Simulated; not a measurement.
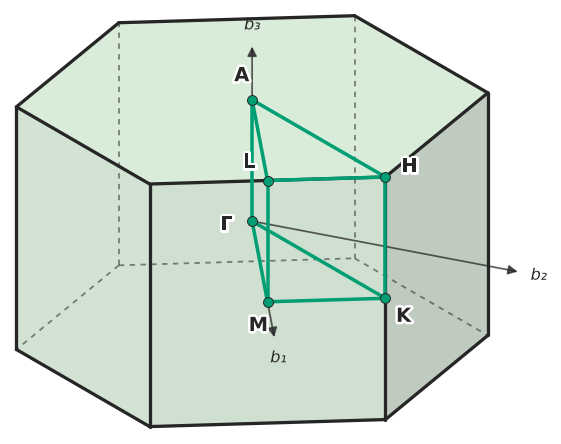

For WN2, the input geometry of an electronic-structure calculation (not necessarily at equilibrium): the first Brillouin zone and its special points. Geometry calculated from the standardised cell; symmetry tolerance 0.002 Å.

Space group P-6m2 (No. 187); a = 2.896 Å, b = 2.896 Å, c = 3.889 Å, α = 90.00°, β = 90.00°, γ = 120.00°.

Labels and path follow the convention of Hinuma et al. (2017), as computed by seekpath; the arrows show the directions of the reciprocal primitive vectors b₁, b₂, b₃, in which coordinates are given; lengths include the factor 2π.

### List the special points with their coordinates and distances from Γ.

```
point   k₁   k₂   k₃  length of k (1/Å)
    Γ    0    0    0              0.000
    A    0    0  1/2              0.808
    K  1/3  1/3    0              1.446
    H  1/3  1/3  1/2              1.657
    M  1/2    0    0              1.253
    L  1/2    0  1/2              1.491
```

### What is the zone's volume?

(2π)³ over the primitive cell's volume of 28.25 Å³: 8.78 Å⁻³.

The PBEsol single point behind this (3 atoms in its input) took 2.4 s of wall time on 2 threads of Arm Neoverse V1, with a peak memory of 0.33 GiB. The command was `dft run input.yaml --threads 2 --pin off --max-ram 5120MiB --backend cpu --events-out ev --progress --plain --runs-dir out`. The host was shared, and the program was a development build.
